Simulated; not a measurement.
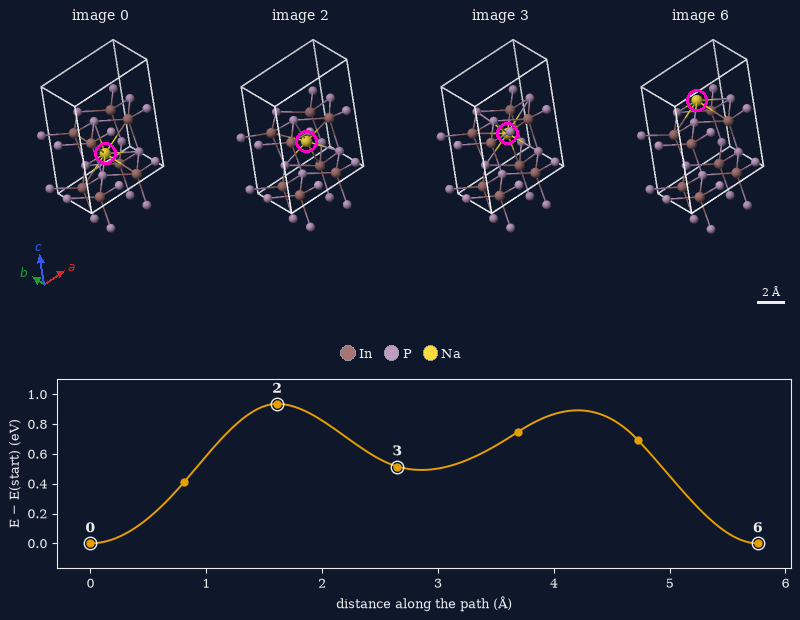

A nudged-elastic-band calculation for a defect cell of composition NaIn$_{8}$P$_{8}$ (cell charge +1) (17 atoms in the cell). Images are numbered from 0 (start) to 6 (end). The picture is a ball-and-stick view of the reduced simulation cell (origin moved), seen slightly off an axis. The moving atom is ringed, with any periodic copies. Lengths and directions refer to the drawn axes. Bonds to atoms that aren't drawn are left out.

All numbers below come from DFT PBE, scalar-relativistic, plane waves, PAW. Set-up: plane-wave cutoff 420 eV; k-point mesh 3 × 3 × 3; Gaussian smearing 0.02 eV; 5 movable images; climbing image.

What happens along the path, and what is the barrier?

The path has more than one stage, and so few images may leave a stage unresolved. The Na atom travels furthest, 4.19 Å from end to end, along +c, on a path that bends up to 1.33 Å away from the straight line. At the highest image its nearest neighbour (P) is 2.57 Å away, against 2.62 Å at the start, and the surrounding atoms stand up to 0.33 Å off the mean of their end positions. The barrier is about 0.94 eV in both directions, with image 2 at the top; the ends have the same energy. The profile has 2 maxima (images 2, 4) with a dip at image 3 (+0.52 eV), so the process runs in steps. The band converged in 12 iterations. The largest component of the band force went from 28 to 0.03 eV/Å. The climbing image converged on the top of the path. Its curvatures weren't checked.

Limits of the set-up: the periodic images lie only 8.4 Å apart, so the values are limited by the cell's size; the cell is charged, on a uniform background, and energies carry no finite-size correction.

The PBE path search behind this (17 atoms in its input) took 7.4 min (wall time) on 4 threads of AMD EPYC 9R45 (Zen 5), with a peak memory of 3.2 GiB. Launch command: `dft run input.yaml --threads 4 --pin off --max-ram 10240MiB --backend cpu --events-out ev --progress --plain --runs-dir out`. The host was shared, and the program was a development build.
